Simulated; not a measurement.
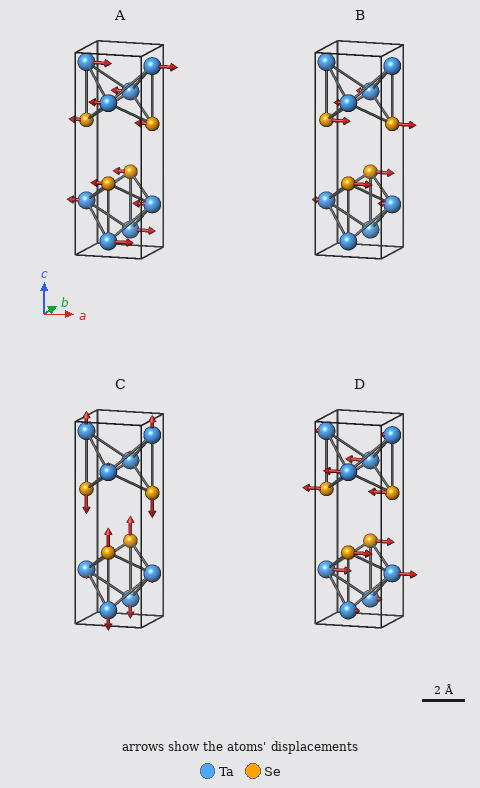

Four optical modes of solid Ta$_{2}$Se at the zone centre, in no order (one member of each degenerate set). Displacements are drawn as red arrows; their common scale and sign are arbitrary. Style: ball-and-stick. Shown: the cell of the calculation, slightly off an axis.

Level of theory: DFT PBEsol, scalar-relativistic, plane waves, PAW. (plane-wave cutoff 420 eV; k-point mesh 10 × 10 × 4; occupations fermi dirac; smearing width 0.15 eV; no spin polarisation)

The frequencies depend somewhat on the k-mesh and the smearing.

Q: Order them from the lowest to the highest frequency (imaginary ones first).

A: D (48 cm⁻¹), A (92 cm⁻¹), B (168 cm⁻¹), C (211 cm⁻¹). D, E_g: All motion is along a; atoms of one kind move against one another, with no net shift of any sublattice; the kinetic energy is shared as Ta 71 %, Se 29 %. A, E_u: All motion is along a; the kinetic energy is shared as Ta 89 %, Se 11 %. B, E_u: All motion is along a; the kinetic energy is shared as Se 71 %, Ta 29 %. C, A₁g: All motion is along c; atoms of one kind move against one another, with no net shift of any sublattice; it stretches the Se–Ta bonds (2.84 Å); the kinetic energy is shared as Ta 53 %, Se 47 %. The crystal is metallic in this run.

Run time: the PBEsol phonon run behind this needed 4.1 min of wall time on 2 threads of Arm Neoverse V1, with a peak memory of 2 GiB. The command was `dft run input.yaml --threads 2 --pin off --max-ram 7168MiB --backend cpu --events-out ev --progress --plain --runs-dir out`. The host was shared, and the program was a development build.
